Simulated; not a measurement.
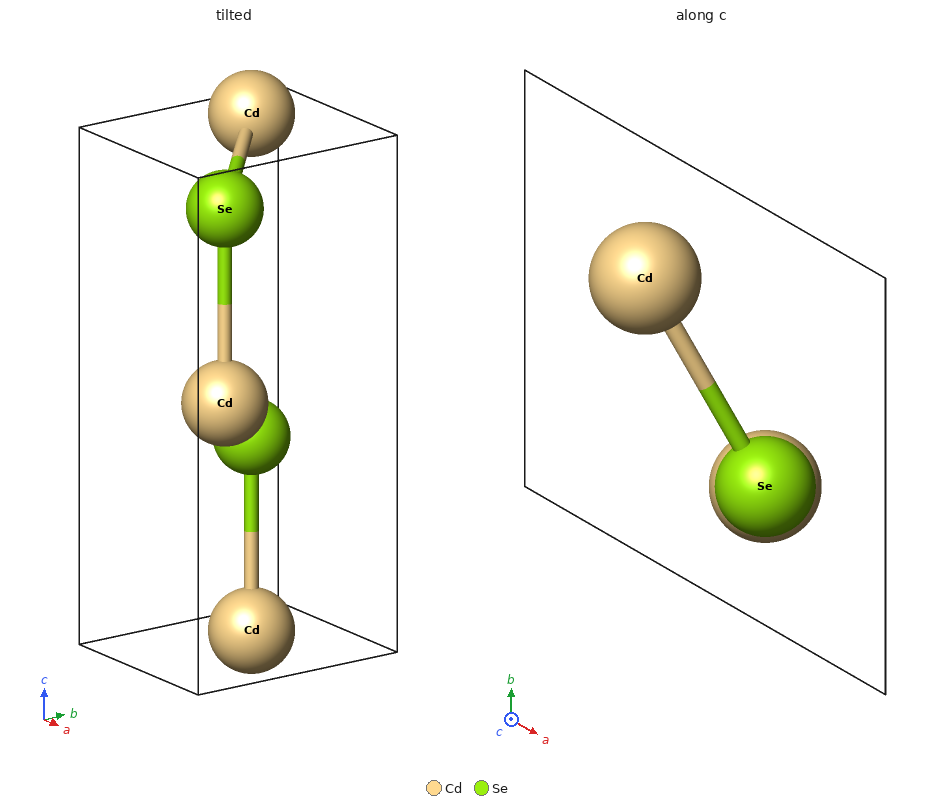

Ball-and-stick drawing of the structure, looking slightly off an axis and along the c axis. Thin lines show the conventional unit cell, with boundary atoms drawn in all their periodic places. Cell: a = 4.38 Å, b = 4.38 Å, c = 7.15 Å, α = 90.00°, β = 90.00°, γ = 120.00°.

The cell started as a structure as deposited in the Crystallography Open Database. Earlier steps of the study may have refined or changed the cell and positions. It was run through an electronic-structure code as a DFT input.

**Notes on the structure:**

Formula: CdSe. It is primitive hexagonal, space group P6_3mc (No. 186). The prototype is wurtzite. Counting shared atoms by their share gives 2 Cd, 2 Se, or 4 atoms. Around each Cd lie four Se in a tetrahedral arrangement at about 2.7 Å. The neighbours of Se are four Cd in a tetrahedral arrangement at about 2.7 Å. The bonds build a three-dimensional framework.

All computed values are from DFT PBEsol, scalar-relativistic, plane waves, PAW. Settings: an energy cutoff of 420 eV, a 12×12×6 grid in reciprocal space, Gaussian smearing of 0.02 eV, no spin polarisation.

**Is the electronic structure metallic or gapped?**

A semiconductor at this level, with a gap of 0.42 eV, direct.

**List the Bader charges.**

Cd +0.70 e; Se -0.70 e.

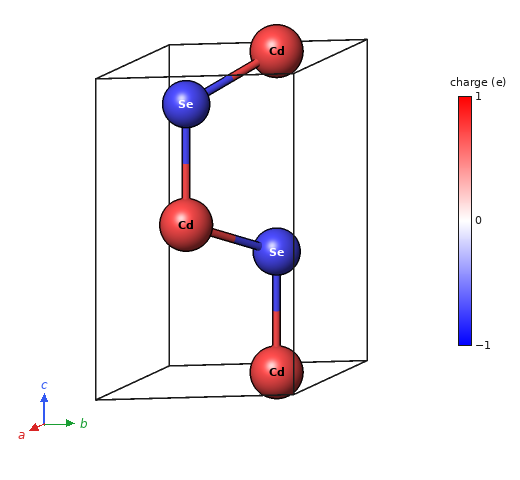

The atoms coloured by those charges. The run's cell of 4 atoms is drawn.

**Has the structure come to rest?**

No. All forces vanish to within 0.01 eV/Å. The pressure is -2.6 GPa, so the cell would contract.

Time and hardware: the PBEsol single point behind this (4 atoms in its input) took 3.1 min of wall time on one thread of Arm Neoverse V2, with a peak memory of 0.8 GiB. Launch command: `dft run input.yaml --threads 1 --pin off --max-ram 2560MiB --backend cpu --events-out ev --progress --plain --runs-dir out`. The host was shared, so the time is rough. The program was a development build.
